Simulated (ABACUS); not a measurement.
System: zincblende BP, space group F-43m (No. 216), 2 atoms in the primitive cell. The cell is scaled uniformly. Level of theory: r2SCAN, SG15 ONCV 1.2 PBE, no spin polarisation, no spin-orbit coupling, 6×6×6 k mesh, 1197 eV cutoff; code ABACUS.

At 11.92 Å³/atom the lowest conduction levels at the points plotted lie 1.55 eV (X), 3.56 eV (Γ) and 3.85 eV (L) above the valence top at Γ.

Question: How does each level move from 10.98 Å³/atom to 12.38 Å³/atom?

Answer: X rises by 0.22 eV, Γ falls by 0.18 eV and L falls by 0.77 eV. Straight lines against ln V have slopes of +1.8 eV at X, −1.5 eV at Γ and −6.4 eV at L. The lowest is the one at X, over the whole range, so among these points the gap stays indirect.

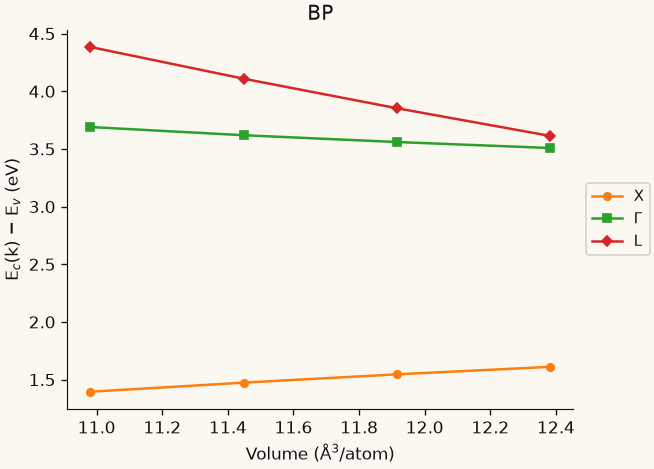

Lowest conduction level at each named k point, counted from the valence-band top at Γ.

| volume | X (eV) | Γ (eV) | L (eV) |
| --- | --- | --- | --- |
| 10.98 Å³/atom | 1.39 | 3.69 | 4.38 |
| 11.45 Å³/atom | 1.47 | 3.62 | 4.11 |
| 11.92 Å³/atom | 1.55 | 3.56 | 3.85 |
| 12.38 Å³/atom | 1.61 | 3.51 | 3.61 |

The potentials were made for another functional. LDA, GGA and most meta-GGA functionals understate gaps. The lowest empty level at Γ is threefold here, not the s-like one.

Run times: 4 timed runs behind this (r2SCAN equation of state; inputs of 2 atoms) took 7.5 to 10 s of wall time each, on 4 MPI ranks of AMD EPYC 7R43 (Zen 3). The hosts were shared with other jobs.
